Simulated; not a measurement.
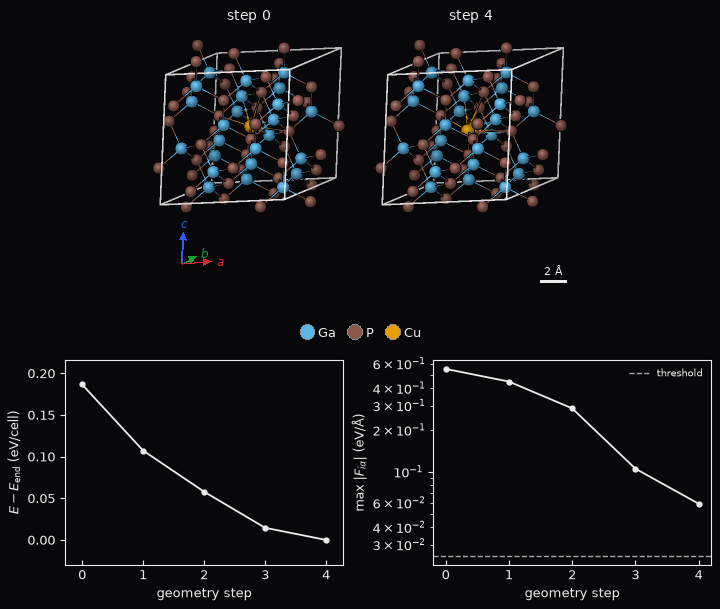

First and last geometry of a relaxation of a defect cell of composition Ga24CuP24, with the history of the run. A ball-and-stick model of the cell of the calculation (origin shifted), seen slightly off an axis.

Case: Cu interstitial, charge +0, atoms relaxed at the host's cell.

Computed with DFT PBE, scalar-relativistic, plane waves, PAW. (plane-wave cutoff 420 eV; k-point mesh 2 × 2 × 2; occupations gaussian; smearing width 0.01 eV; mesh shifted by (0.5, 0.5, 0.5); collinear spin; atoms relaxed in a fixed cell; force threshold 0.025 eV/Å; at most 45 steps)

Question: Did the run converge, and what did it change?

Answer: The run was cut off at its time limit before it had confirmed the relaxation, so the last structure need not be the relaxed one. After 4 geometry steps the energy has fallen by 0.187 eV per cell of the calculation. Largest force component: 0.55 eV/Å at the start, 0.059 eV/Å at the end. The largest move is that of the Cu atom, 0.53 Å along [−1 −1 −1]. By element the largest moves are Cu 0.53 Å, Ga 0.06 Å, P 0.03 Å. The cell doesn't change. Some distances before and after: Cu–P 2.969 → 3.371 Å, Cu–Ga 2.515 → 2.805 Å, Cu–P 2.566 → 2.378 Å, Ga–P 2.381 → 2.420 Å. Among the angles between lasting bonds that change: Ga–Cu–Ga 101.0° → 87.0°, P–Cu–P 98.3° → 111.3°, P–Ga–Cu 172.8° → 161.6°. The run took 10 min on 4 threads of Arm Neoverse V2, on a shared host, peak memory 4.8 GiB.
